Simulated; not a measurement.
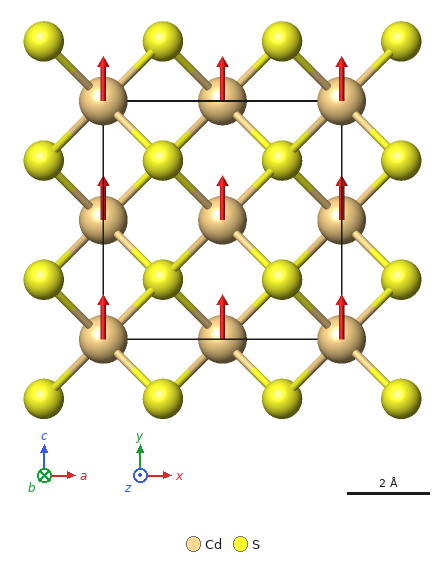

Crystalline CdS (F-43m): the whole Cd sublattice is shifted rigidly, along Cartesian [0 1 0], all else fixed. The picture shows the reference cell. The red arrows give the direction of positive displacement. A ball-and-stick model of the conventional cell (4 times the calculation's cell), seen along the b axis. Lengths and directions refer to the drawn axes.

The calculation used an electronic-structure code, DFT r2SCAN, scalar-relativistic, plane waves, PAW. (plane-wave cutoff 500 eV; k-point mesh 8 × 8 × 8; occupations gaussian; smearing width 0.05 eV; no spin polarisation). Energies (free energies at the smearing named) are counted from the cell as listed in its source, which wasn't relaxed.

Input
```yaml
crystal:
  lattice:
    - [0.0, 2.91, 2.91]
    - [2.91, 0.0, 2.91]
    - [2.91, 2.91, 0.0]
  atoms:
    - { symbol: Cd, position: [0.0, 0.0, 0.0] }
    - { symbol: S, position: [0.75, 0.75, 0.75] }
basis:
  ecutwfc: 500
kpoints:
  mp_grid: { grid: [8, 8, 8] }
hamiltonian:
  xc: r2scan
scf:
  occupations: { method: gaussian, width: 0.05 }
output:
  forces: true
  stress: true
  eigenvalues: true
```

### Predict the energy profile (the displacement: −0.200, −0.150, −0.100, −0.050, 0.000, 0.050, 0.100, 0.125, 0.150, 0.175, 0.200 Å).

| displacement (Å) | energy change (meV/cell) |
| --- | --- |
| −0.200 | 104.7 |
| −0.150 | 59.3 |
| −0.100 | 26.5 |
| −0.050 | 6.6 |
| 0.000 | 0.0 |
| 0.050 | 6.6 |
| 0.100 | 26.5 |
| 0.125 | 41.3 |
| 0.150 | 59.3 |
| 0.175 | 80.4 |
| 0.200 | 104.7 |

Points that are alike by symmetry were computed once.

Of the computed points the lowest is at the displacement 0.00 Å, 0.0 meV/cell. The end points stand at 104.7 meV/cell (−0.20 Å) and 104.7 meV/cell (0.20 Å). A fit over the points gives a curvature at zero of about 5.3 eV/Å² per cell. The well is symmetric. At the highest point the shortest interatomic distance is 2.41 Å, against 2.52 Å in the reference. The distortion takes the space group from F-43m to Imm2.

The computed profile (hollow markers are points alike by symmetry):

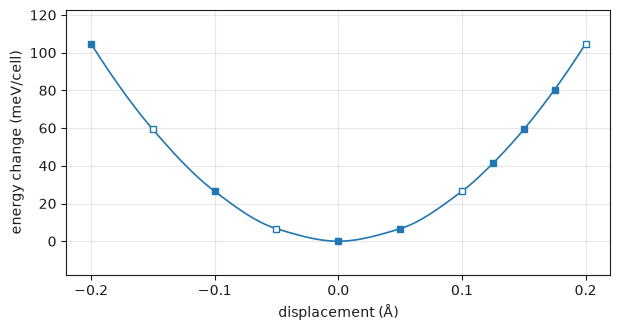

Time and hardware: 7 of the runs behind this (r2SCAN single point; inputs of 2 atoms) needed 6.2 to 18 s of wall time each (median 18 s), on one thread of Arm Neoverse V1 (where recorded). Some hosts were shared with other jobs. The program was a development build.
